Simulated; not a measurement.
# Ni: geometry relaxation (part 2 of 3)

Continued. System: Ni (slab, 10 atoms in the cell). Method: DFT PBE+D3(BJ), scalar-relativistic, plane waves, PAW, spin-polarised; cutoff 420 eV, 8×8×1 k-mesh, Gaussian smearing of 0.1 eV, collinear spins. The structure derives from an entry of the Crystallography Open Database. The input holds or restrains some coordinates.

Geometry of the input (Å; fractional positions):
```
3.4782  0.0000  0.0000
0.0000  3.4782  0.0000
0.0000  0.0000  23.9564
Ni 0.0000  0.5000  0.3548
Ni 0.5000  0.0000  0.3548
Ni 0.5000  0.5000  0.4274
Ni 0.0000  0.0000  0.4274
Ni 0.0000  0.5000  0.5000
Ni 0.5000  0.0000  0.5000
Ni 0.5000  0.5000  0.5726
Ni 0.0000  0.0000  0.5726
Ni 0.0000  0.5000  0.6452
Ni 0.5000  0.0000  0.6452
```

### Log, continued
```
SCF iter   1: F=—  HF=-58397.418968 eV  |F-HF|=—  |Δ(HF+E_count)|=         —  Δρ=1.19e-3 (↑7.65e-4 ↓1.19e-3)  dr2=5.31e-3  dr2_m=9.44e-4  M=6.653 μB ∫|m|=7.618 μB  β_m=1.00  ethr=2.88e-5  p=0.000 e·Å  D=1.31e-5 V/Å  ΔV_dip=-0.00 eV  dr2_dipole=2.13e-4  V_vac-E_F(+/−)=4.93/4.93 eV  ⟨swp⟩=3.6  Hψ=7876  notcnv=0  defer=379
efield: sawtooth ramp at fractional position 0.9500 (handed on by an earlier solve), width 0.1000; the density the first Hamiltonian is built on has a dipole p = 0.000 e·Å; the dipole correction subtracts the counter field D = 1.31e-5 V/Å, which shifts the + side's vacuum level by -0.00 eV against the − side's; the planar-averaged density in the ramp window peaks in size at 2.5e-5 e/Å³
preconditioner: auto → LDOS  [metal: Δε(μ)=0.013 eV  Ē_g=7.343 eV  σ=0.100 eV  W_gap=0.07  n_scr=12 (ndim 8)  ℏωp=21.8 eV  f_vac=0.584  D(μ)=16.57/eV (n_scr^D=168)]
spin=Collinear: LDOS preconditioning applied to the charge; magnetization (m = ρ↑ − ρ↓) channel mixes plain (no charge-response kernel on spin).
SCF iter   2: F=—  HF=-58397.419142 eV  |F-HF|=—  |Δ(HF+E_count)|=   1.74e-4  Δρ=4.38e-4 (↑4.01e-4 ↓4.38e-4)  dr2=6.42e-4  dr2_m=2.20e-5  M=6.653 μB ∫|m|=7.618 μB  β_m=0.32  ethr=2.95e-6  p=-0.000 e·Å  D=-2.54e-4 V/Å  ΔV_dip=0.01 eV  dr2_dipole=5.71e-5  V_vac-E_F(+/−)=4.93/4.93 eV  ⟨swp⟩=2.0  Hψ=5035  notcnv=0  defer=389
density mixer auto → msr1: a metal under ldos (density of states about μ 3.55 of a free-electron gas's, 70 screened modes)
SCF iter   3: F=—  HF=-58397.419275 eV  |F-HF|=—  |Δ(HF+E_count)|=   1.32e-4  Δρ=3.06e-4 (↑2.58e-4 ↓3.06e-4)  dr2=4.77e-4  dr2_m=7.43e-6  M=6.653 μB ∫|m|=7.618 μB  β_m=0.45  ethr=3.57e-7  p=-0.000 e·Å  D=-1.68e-4 V/Å  ΔV_dip=0.00 eV  dr2_dipole=7.96e-5  V_vac-E_F(+/−)=4.93/4.93 eV  ⟨swp⟩=2.2  Hψ=4970  notcnv=0  defer=391
SCF iter   4: F=—  HF=-58397.419393 eV  |F-HF|=—  |Δ(HF+E_count)|=   1.18e-4  Δρ=1.38e-4 (↑1.28e-4 ↓1.38e-4)  dr2=1.96e-4  dr2_m=6.60e-6  M=6.653 μB ∫|m|=7.618 μB  β_m=0.48  ethr=2.65e-7  p=-0.000 e·Å  D=-9.01e-5 V/Å  ΔV_dip=0.00 eV  dr2_dipole=3.42e-5  V_vac-E_F(+/−)=4.93/4.93 eV  ⟨swp⟩=1.0  Hψ=3395  notcnv=0  defer=406
SCF iter   5: F=—  HF=-58397.419428 eV  |F-HF|=—  |Δ(HF+E_count)|=   3.58e-5  Δρ=9.67e-5 (↑9.67e-5 ↓7.43e-5)  dr2=5.99e-5  dr2_m=1.20e-5  M=6.653 μB ∫|m|=7.618 μB  β_m=0.51  ethr=1.09e-7  p=-0.000 e·Å  D=-4.93e-5 V/Å  ΔV_dip=0.00 eV  dr2_dipole=1.82e-5  V_vac-E_F(+/−)=4.93/4.92 eV  ⟨swp⟩=2.1  Hψ=4570  notcnv=0  defer=406
SCF iter   6: F=—  HF=-58397.419441 eV  |F-HF|=—  |Δ(HF+E_count)|=   1.24e-5  Δρ=5.03e-5 (↑4.44e-5 ↓5.03e-5)  dr2=3.69e-6  dr2_m=4.66e-6  M=6.653 μB ∫|m|=7.619 μB  β_m=0.58  ethr=3.33e-8  p=0.000 e·Å  D=3.68e-5 V/Å  ΔV_dip=-0.00 eV  dr2_dipole=4.19e-7  V_vac-E_F(+/−)=4.92/4.92 eV  ⟨swp⟩=2.2  Hψ=4695  notcnv=0  defer=400
SCF iter   7: F=—  HF=-58397.419445 eV  |F-HF|=—  |Δ(HF+E_count)|=   3.74e-6  Δρ=2.15e-5 (↑1.75e-5 ↓2.15e-5)  dr2=1.93e-6  dr2_m=3.55e-7  M=6.653 μB ∫|m|=7.619 μB  β_m=0.55  ethr=2.05e-9  p=0.000 e·Å  D=1.09e-5 V/Å  ΔV_dip=-0.00 eV  dr2_dipole=1.18e-8  V_vac-E_F(+/−)=4.92/4.92 eV  ⟨swp⟩=3.0  Hψ=6656  notcnv=0  defer=396
SCF iter   8: F=—  HF=-58397.419445 eV  |F-HF|=—  |Δ(HF+E_count)|=   5.93e-8  Δρ=8.73e-6 (↑8.42e-6 ↓8.73e-6)  dr2=7.75e-7  dr2_m=7.97e-8  M=6.653 μB ∫|m|=7.619 μB  β_m=0.48  ethr=1.07e-9  p=0.000 e·Å  D=1.77e-5 V/Å  ΔV_dip=-0.00 eV  dr2_dipole=1.69e-7  V_vac-E_F(+/−)=4.92/4.92 eV  ⟨swp⟩=2.6  Hψ=5894  notcnv=0  defer=397
SCF iter   9: F=—  HF=-58397.419445 eV  |F-HF|=—  |Δ(HF+E_count)|=   5.65e-8  Δρ=2.61e-5 (↑4.30e-6 ↓2.61e-5)  dr2=6.59e-6  dr2_m=3.73e-7  M=6.653 μB ∫|m|=7.619 μB  β_m=0.45  ethr=4.31e-10  p=0.000 e·Å  D=1.17e-5 V/Å  ΔV_dip=-0.00 eV  dr2_dipole=1.86e-6  V_vac-E_F(+/−)=4.92/4.92 eV  ⟨swp⟩=2.0  Hψ=4717  notcnv=0  defer=395
SCF iter  10: F=—  HF=-58397.419445 eV  |F-HF|=—  |Δ(HF+E_count)|=   1.81e-8  Δρ=1.57e-5 (↑1.92e-6 ↓1.57e-5)  dr2=3.01e-6  dr2_m=1.44e-7  M=6.653 μB ∫|m|=7.619 μB  β_m=0.56  ethr=4.31e-10  p=0.000 e·Å  D=1.53e-5 V/Å  ΔV_dip=-0.00 eV  dr2_dipole=9.45e-7  V_vac-E_F(+/−)=4.92/4.92 eV  ⟨swp⟩=1.0  Hψ=3390  notcnv=0  defer=395
SCF iter  11: F=—  HF=-58397.419445 eV  |F-HF|=—  |Δ(HF+E_count)|=   1.00e-7  Δρ=1.69e-5 (↑2.05e-6 ↓1.69e-5)  dr2=3.55e-6  dr2_m=1.49e-7  M=6.653 μB ∫|m|=7.619 μB  β_m=0.51  ethr=4.31e-10  p=0.000 e·Å  D=1.40e-5 V/Å  ΔV_dip=-0.00 eV  dr2_dipole=1.22e-6  V_vac-E_F(+/−)=4.92/4.92 eV  ⟨swp⟩=17.0  Hψ=26172  notcnv=0
SCF iter  12: F=-58397.419444 eV  HF=-58397.419445 eV  |F-HF|=1.13e-6  |Δ(HF+E_count)|=   1.10e-8  Δρ=7.80e-6 (↑8.39e-7 ↓7.80e-6)  dr2=8.37e-7  dr2_m=3.26e-8  M=6.653 μB ∫|m|=7.619 μB  ethr=4.31e-10  p=0.000 e·Å  D=1.45e-5 V/Å  ΔV_dip=-0.00 eV  dr2_dipole=3.09e-7  V_vac-E_F(+/−)=4.92/4.92 eV  ⟨swp⟩=10.8  Hψ=23776  notcnv=0
SCF 3 converged in 12 iterations: F = -58397.419444 eV  dr2 = 8.37e-7
relax step   3: F+E_penalty+E_count = -58397.41944361 eV  Δ(F+E_penalty+E_count) = -3.880e-3 eV  max|allowed force component| = 2.145e-3 eV/Å  Δτ_max = 0.0246 Å  (12 SCF iters, dr2 threshold 2.05e-6 eV, accepted)
iter 1 solved again at ethr=1.00e-12 eV; its pass at ethr=3.10e-3 eV (dr2=5.06e-10 eV) is discarded
SCF iter   1: F=—  HF=-58397.419445 eV  |F-HF|=—  |Δ(HF+E_count)|=         —  Δρ=3.44e-7 (↑2.98e-7 ↓3.44e-7)  dr2=5.07e-10  dr2_m=1.30e-10  M=6.653 μB ∫|m|=7.619 μB  β_m=1.00  ethr=1.00e-12  p=0.000 e·Å  D=1.45e-5 V/Å  ΔV_dip=-0.00 eV  dr2_dipole=2.65e-11  V_vac-E_F(+/−)=4.92/4.92 eV  ⟨swp⟩=2.0  Hψ=10508  notcnv=0
efield: sawtooth ramp at fractional position 0.9500 (handed on by an earlier solve), width 0.1000; the density the first Hamiltonian is built on has a dipole p = 0.000 e·Å; the dipole correction subtracts the counter field D = 1.45e-5 V/Å, which shifts the + side's vacuum level by -0.00 eV against the − side's; the planar-averaged density in the ramp window peaks in size at 2.6e-5 e/Å³
preconditioner: auto → LDOS  [metal: Δε(μ)=0.014 eV  Ē_g=7.346 eV  σ=0.100 eV  W_gap=0.08  n_scr=12 (ndim 8)  ℏωp=21.8 eV  f_vac=0.584  D(μ)=16.58/eV (n_scr^D=168)]
spin=Collinear: LDOS preconditioning applied to the charge; magnetization (m = ρ↑ − ρ↓) channel mixes plain (no charge-response kernel on spin).
SCF iter   2: F=—  HF=-58397.419445 eV  |F-HF|=—  |Δ(HF+E_count)|=   5.17e-9  Δρ=6.14e-6 (↑6.60e-7 ↓6.14e-6)  dr2=5.21e-7  dr2_m=2.01e-8  M=6.653 μB ∫|m|=7.619 μB  β_m=0.36  ethr=1.00e-12  p=0.000 e·Å  D=1.43e-5 V/Å  ΔV_dip=-0.00 eV  dr2_dipole=1.91e-7  V_vac-E_F(+/−)=4.92/4.92 eV  ⟨swp⟩=1.0  Hψ=3390  notcnv=0
density mixer auto → msr1: a metal under ldos (density of states about μ 3.55 of a free-electron gas's, 70 screened modes)
SCF iter   3: F=—  HF=-58397.419445 eV  |F-HF|=—  |Δ(HF+E_count)|=   1.85e-9  Δρ=4.32e-6 (↑4.06e-7 ↓4.32e-6)  dr2=2.56e-7  dr2_m=1.03e-8  M=6.653 μB ∫|m|=7.619 μB  β_m=0.55  ethr=1.00e-12  p=0.000 e·Å  D=1.43e-5 V/Å  ΔV_dip=-0.00 eV  dr2_dipole=9.44e-8  V_vac-E_F(+/−)=4.92/4.92 eV  ⟨swp⟩=1.0  Hψ=3390  notcnv=0
SCF iter   4: F=-58397.419445 eV  HF=-58397.419445 eV  |F-HF|=1.26e-7  |Δ(HF+E_count)|=  7.64e-10  Δρ=2.65e-6 (↑1.99e-7 ↓2.65e-6)  dr2=9.34e-8  dr2_m=4.13e-9  M=6.653 μB ∫|m|=7.619 μB  ethr=1.00e-12  p=0.000 e·Å  D=1.44e-5 V/Å  ΔV_dip=-0.00 eV  dr2_dipole=3.47e-8  V_vac-E_F(+/−)=4.92/4.92 eV  ⟨swp⟩=7.9  Hψ=18875  notcnv=0
SCF 4 converged in 4 iterations: F = -58397.419445 eV  dr2 = 9.34e-8
relax step   4: F+E_penalty+E_count = -58397.41944461 eV  Δ(F+E_penalty+E_count) = -9.978e-7 eV  max|allowed force component| = 2.096e-3 eV/Å  Δτ_max = 0.0000 Å  (4 SCF iters, accepted)
```

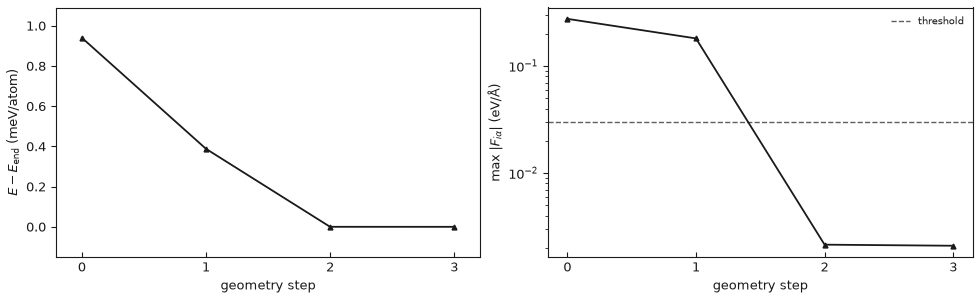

Fig. 1: Progress of the restrained relaxation, step by step (the first geometry is step 0 here and step 1 in the log).

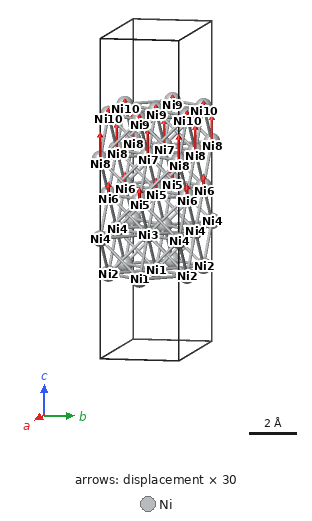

Fig. 2: The starting structure with the displacements as red arrows, magnified 30 times (ball-and-stick view of the 2 × 1 repeat of the cell, with the vacuum cut short, seen slightly off an axis). The largest moves, 0.039 Å, are those of Ni7 and Ni8. The cell doesn't change. Among the contacts that change: Ni7–Ni10 2.459 → 2.438 Å, Ni3–Ni5 2.459 → 2.472 Å. The energy falls by 0.9 meV per atom in 3 geometry steps. Largest force component left free by the constraints: 0.28 eV/Å at the start, 0.0021 eV/Å at the end. (Atoms are counted from 1 in the order of the input.)

```
WARN: The output density's exchange-correlation potential varies sharply where the density is thin. Do not read a vacuum level from v_tot or v_xc, or from such a field of the output density. On a cell that repeats whose density bears no net charge and no dipole along the vacuum's axis use v_es (v_loc + v_h of the components); under efield.dipole_correction with no amplitude use v_es + v_field, which holds any external_charges[].barrier, or the levels of the report's work_function block, which leave it out; under a non-zero efield.amplitude the vacuum is tilted and has no level; on a cell that repeats and bears such a dipole with no correction it is tilted too, and efield.dipole_correction with no amplitude gives each side of its ramp a level where efield: is served; in a cell that repeats whose density bears a net charge (total_charge, or a fill off its count) it is curved and has none; of a slab under crystal.periodic whose density bears no net charge use v_es, which has a level on each side, short of where the two are joined; of another it falls or rises all the way out and has none; of a slab beside external_charges read slab_vacuum_level instead, which it has where they leave it neutral. The grid or the basis barely resolves most such structure, and the values can differ between equally converged runs; as a rule a tighter scf.convergence.dr2_threshold does not remove it. Where the density itself ripples (under the LDA too) a higher basis.ecutwfc lessens it. The files hold the spikes' plane waves up to the density's cutoff. Files: v_tot_of_output_density and the like, and their columns of v_z.tsv (output.write_potential); v_xc_of_output_density and the like, and their columns of v_comp_z.tsv (output.write_potential_components). Measured: with its Gaussian average of σ = 0.25 Å subtracted twice, the exchange-correlation potential is over 0.1 eV at 352 of the grid points where the equally averaged density (valence and model cores) is under 1e-3 e/Å³, and 0.391 eV at the most among them, at an averaged density of 3.6e-9 e/Å³. The input density's (outcome.potential() and, of a run that writes arrays, v_tot and v_xc) is over 0.1 eV, so measured, at 10 points of its own thin density, 0.141 eV at the most. See output.write_potential in the manual, Limitations
SCF converged after 4 iterations
Magnetization: 6.6534 μB (93.3267 up, 86.6733 down)
Absolute magnetization: 7.6270 μB (∫|ρ↑−ρ↓|, with the PAW one-centre terms)
Spin contamination: 0.0922 ħ² per cell (⟨S²⟩ above its minimum at these occupations)
Per-site moments (μB) at R_I (Å): [(0.7603931780928994, 1.0145227054625379), (0.7603931780928993, 1.0145227054625379), (0.6733521944439625, 1.0145227054625379), (0.6733521944439625, 1.0145227054625379), (0.6714743605780294, 1.0145227058307171), (0.6714743605780294, 1.0145227058307171), (0.6745302367663836, 1.005735798808848), (0.6745302367663836, 1.005735798808848), (0.7578441476715084, 1.005735798808848), (0.7578441476715085, 1.005735798808848)]
Free energy (F): -58397.419445 eV
Harris-Foulkes:  -58397.419445 eV  (|F-HF|=1.26e-7)
Internal energy: -58397.336552 eV  (E = F + TS)
E sigma→0 (E₀):  -58397.377998 eV
Entropy (-TS):   -0.082893 eV (-8.289 meV/atom)
Fermi energy:    3.814951 eV
Dipole field:    D = -0.000194 V/Å  (p = -0.000310 e·Å, saw-weighted, corrected)
Work function:   Φ+ = 4.9269 eV   Φ− = 4.9223 eV
Levels:          The Fermi level and band energies are counted from a zero that moves with the ramp; work functions are not
--- Per-component energies (eV) ---
  E_band       = -5411.100923
  E_kinetic    = 2821.113870
  E_local      = -431572.547823  (includes V_loc(G=0)·N_el)
  E_nonlocal   = 6369.822061
  E_hartree    = 211664.321610
  E_xc         = -842.945444
  E_vxc        = -1086.467694  (∫ρ·V_xc dr)
  E_paw        = -16308.032478  (= ΣΔE_a)
  E_vpaw       = -5271.677841  (= ΣTr[D̂ρ^β])
  E_aug_tail   = 0.005393  (compensation charges beyond the density's cutoff)
  E_efield     = 0.000000  (sawtooth field / dipole correction)
  E_vefield    = 0.000466  (∫n·V_field dr)
  E_ewald      = 169474.528310
  E_disp       = -3.602051  (pairwise vdW)
  E_smearing   = -0.082893  (= −TS)
  E_closure    = 0.000000  (closes the sum)
  Σ components = -58397.419445   (vs F -58397.419445, Δ=0.00e0)
--- Forces (eV/Å), atoms counted from 1 ---
  atom   1  Ni    -0.00000000     0.00000000     0.16829812
  atom   2  Ni    -0.00000000     0.00000000     0.16829812
  atom   3  Ni     0.00000000     0.00000000    -0.16762991
  atom   4  Ni     0.00000000     0.00000000    -0.16762991
  atom   5  Ni     0.00000000     0.00000000    -0.00147155
  atom   6  Ni     0.00000000     0.00000000    -0.00147155
  atom   7  Ni     0.00000000     0.00000000    -0.00122486
  atom   8  Ni     0.00000000     0.00000000    -0.00122486
  atom   9  Ni    -0.00000000    -0.00000000     0.00209614
  atom  10  Ni    -0.00000000    -0.00000000     0.00209614
  max |Σ_I F_I| component: 1.36e-4 eV/Å
--- Band table (eV; the first three rows and the last of 30) ---
  k-point 0 ↑: bands = ["-99.9318", "-99.9126", "-99.9009", "-99.8834", "-99.8812", "-99.8667", "-99.5697", "-99.5560", "-99.5442", "-99.5305", "-60.3859", "-60.3820", "-60.3820", "-60.3457", "-60.3457", "-60.3193", "-60.2964", "-60.2818", "-60.2818", "-60.2770", "-60.2685", "-60.2498", "-60.2498", "-60.2265", "-60.2247", "-60.2247", "-60.1787", "-60.1787", "-60.0674", "-60.0674", "-60.0532", "-60.0532", "-59.9539", "-59.9539", "-59.9393", "-59.9393", "-59.8273", "-59.8162", "-59.8110", "-59.7990", "-5.0760", "-3.8547", "-2.1582", "-0.9666", "-0.9210", "-0.8877", "-0.7828", "-0.4424", "-0.4361", "-0.4184", "-0.4184", "-0.0928", "-0.0484", "0.0975", "0.0975", "0.1450", "0.4789", "0.9764", "0.9788", "0.9788", "1.2011", "1.4183", "1.4183", "1.8144", "1.8144", "1.9454", "2.0440", "2.0440", "2.2405", "2.4349", "2.4349", "2.4386", "2.5204", "2.5866", "2.6083", "2.7372", "2.7538", "2.9772", "2.9772", "2.9875", "2.9875", "3.0089", "3.0336", "3.1367", "3.1922", "3.2233", "3.2596", "3.2674", "3.2674", "3.3340", "3.3595", "3.3758", "3.6248", "3.6405", "4.2618", "5.5545", "7.0543", "7.0543", "8.5160", "8.8080", "8.9297", "8.9297", "9.5407", "10.7734", "11.3398", "11.3398", "11.8978", "13.3807", "13.3950", "13.7294", "13.7577", "14.0009", "14.0009"]
```

Run time: a run of the PBE+D3(BJ) relaxation behind this (10 atoms in its input) took 1.8 min of wall time on 4 threads of Intel Xeon Platinum 8488C (Sapphire Rapids), with a peak memory of 1.4 GiB. Launch command: `dft run input.yaml --threads 4 --pin off --max-ram 10240MiB --backend cpu --events-out ev --progress --plain --runs-dir out`. The host was shared with other jobs. The program was a development build.
